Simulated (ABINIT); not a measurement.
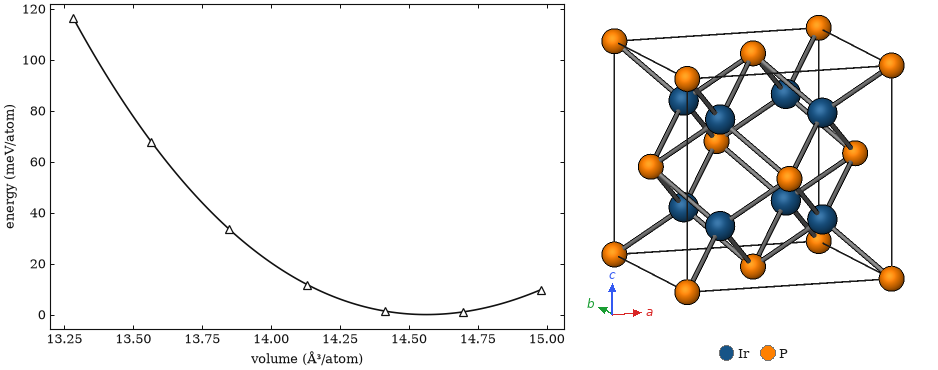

The picture above shows the energy against volume for PIr₂, space group Fm-3m (No. 225). The conventional cell is drawn beside the plot.

Structure:
```
CELL_PARAMETERS angstrom
0.00000 2.76750 2.76750
2.76750 0.00000 2.76750
2.76750 2.76750 0.00000
ATOMIC_POSITIONS crystal
Ir 0.75000 0.75000 0.75000
Ir 0.25000 0.25000 0.25000
P 0.00000 0.00000 0.00000
```

Computed with ABINIT 10.8.3: plane-wave DFT, no spin polarisation; energies at scaled volumes of the given cell, shape and fractions fixed, counted from the fit's minimum, third-order Birch-Murnaghan fit. Level: PBE.

k mesh 8×8×8; occupations Fermi–Dirac; smearing width 0.05 eV; potentials JTH PAW PBE v2.0; wave cutoff 408.2 eV; program settings ecut fine grid 816.342 eV.

This calculation gives: equilibrium volume 14.56 Å³/atom and bulk modulus 278 GPa.

Now the level changes from PBE to WC. The second calculation uses wave cutoff 544.2277 eV. Predict the effect.

The equilibrium volume falls from 14.56 to 14.25 Å³/atom (−2.1 %) and the bulk modulus rises from 278 to 300 GPa (+7.9 %).

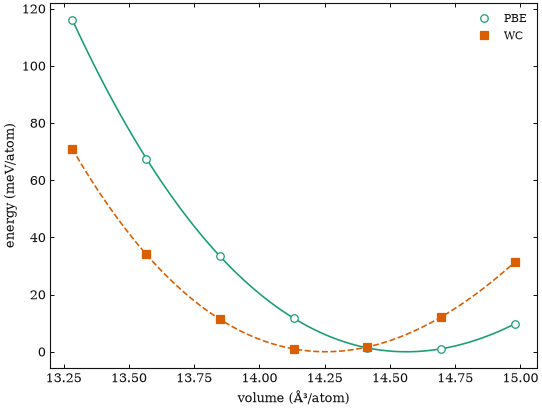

The two results together.

For both, limits of the calculation: pressures at fixed basis lie under the slope of the energies.

V0 and the bulk modulus come from third-order Birch–Murnaghan fits.

Wall time of the runs with 3 atoms in the input: PBE equation of state, 2.3 min; WC equation of state, 3.2 min. They ran on one thread of Arm Neoverse V1. Launch command: `abinit run.abi > log 2>&1`. Each time covers all that its run computed. The hosts were shared with other jobs, which can slow a run.
